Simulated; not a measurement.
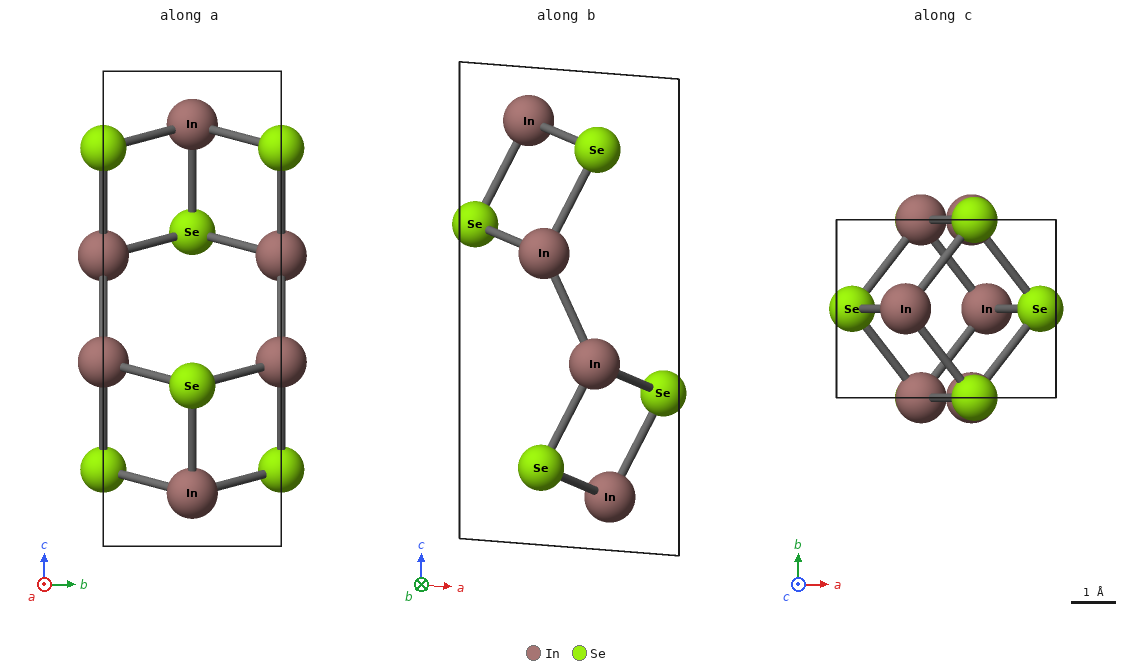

Figure: ball-and-stick view along the a axis, along the b axis and along the c axis. The parallelepiped is the conventional unit cell.

Bonding distances used: In–In up to 3.01 Å, In–Se up to 3.38 Å (cut-off distances).

**Count the atoms and give the formula.**

InSe. The cell holds 4 In, 4 Se, counting shared atoms by their share.

**Which of the Bravais lattices applies?**

Primitive monoclinic.

**Space group?**

P2/m (No. 10), with In on 2m, In on 2n, Se on 2m and Se on 2n.

Its origin is a structure as deposited in the Crystallography Open Database. The cell was then strained or its atoms displaced on purpose. It went into a calculation with the program.

Run time: a run of the r2SCAN single point behind this needed 42 s (wall time) on 2 threads of Intel Xeon Platinum 8259CL (Skylake/Cascade Lake). Shared host; development build.
